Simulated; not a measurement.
System: MgBr₂, space group P-3m1 (No. 164).

Input file:
```
crystal:
  lattice:
    - [3.7268469178, 0.0, 0.0]
    - [-1.8634234589, 3.2275441069, 0.0]
    - [0.0, 0.0, 5.9203360907]
  atoms:
    - { symbol: Mg, position: [0.0, 0.0, 0.0] }
    - { symbol: Br, position: [0.3333333333, 0.6666666667, 0.2544046169] }
    - { symbol: Br, position: [0.6666666667, 0.3333333333, 0.7455953831] }
basis:
  ecutwfc: 420
kpoints:
  mp_grid: { grid: [9, 9, 4] }
hamiltonian:
  xc: pbesol
scf:
  occupations: { method: fixed }
output:
  eigenvalues: true
phonons:
  method: dfpt
  dielectric: true
  rigid_motions: translations
  eigenvectors: true
```

Calculation: infrared-active and silent optical phonons at the zone centre of an insulator with atoms at rest in the given cell, intensity summed over the level, zero macroscopic field, imaginary frequencies are negative; PAW. Level: PBEsol, no spin polarisation.

wave cutoff 420 eV; k mesh 9×9×4; occupations fixed; pressure 3 GPa.

Describe the result: the infrared spectrum of the zone-centre phonons.

The strongest infrared line is at 229.7 cm⁻¹, followed by 319.2 (27 % of it).

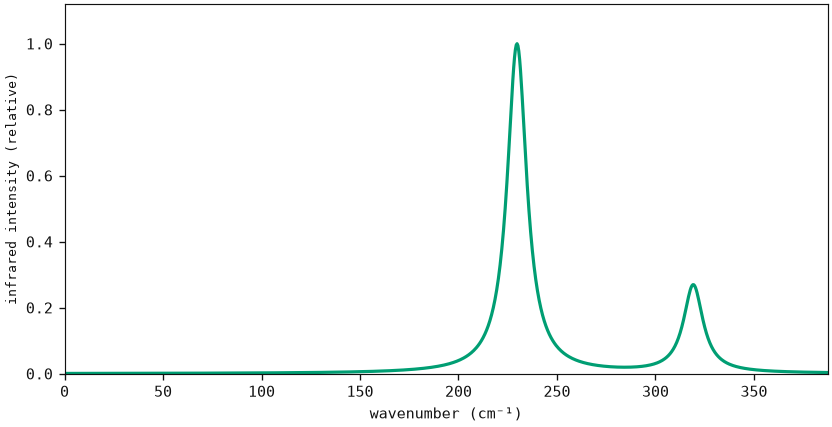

Lines are broadened by Lorentzians of 12 cm⁻¹ full width; the spectrum is scaled to its strongest line. These are zero-field (TO) frequencies; inactive modes don't show.

Keep in mind: response not fully shown to be converged on the k mesh; odd k mesh can miss points on the zone edge.

Timing: the PBEsol phonon run behind this took 94 s of wall time on one thread (processor not recorded). The program was a development build.
